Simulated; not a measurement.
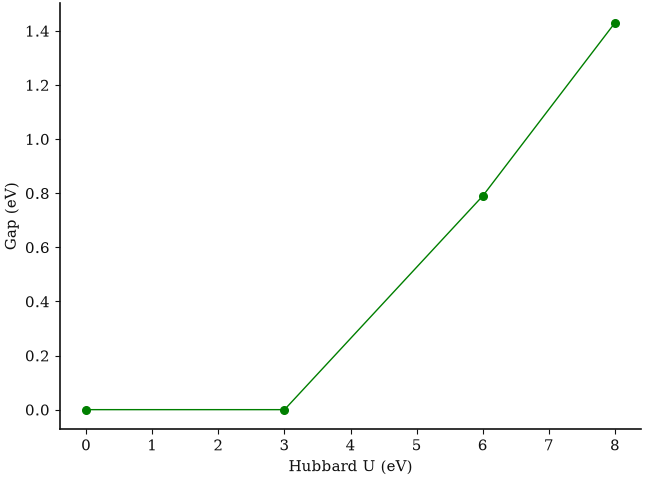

Band gap on the k mesh against U.

System: rocksalt YbO, space group Fm-3m (No. 225), 2 atoms in the primitive cell; cubic a = 4.860 Å. A Hubbard U on Yb f is varied; the state is non-magnetic throughout. PBE, all-electron LAPW, collinear spin, no spin-orbit coupling, 14×14×14 k mesh, Fermi-Dirac smearing of 0.1 eV.

What does U do to the gap?

At U = 0 eV there is no gap on the mesh; one opens between U = 3 and 6 eV and reaches 1.43 eV at U = 8 eV.

| U (eV) | gap (eV) |
| --- | --- |
| 0 | none |
| 3 | none |
| 6 | 0.79 |
| 8 | 1.43 |

Spin-orbit coupling is left out, which matters for Yb. Semilocal functionals put the filled 4f levels of Yb too high. The size of a U depends on the program's projectors, so values don't carry over to other programs.

Cost: 4 timed runs behind this (inputs of 2 atoms) took 2.1 to 12 min of wall time each, on one thread of Arm Neoverse V1. The hosts were shared, so the times are rough. The program was a development build.
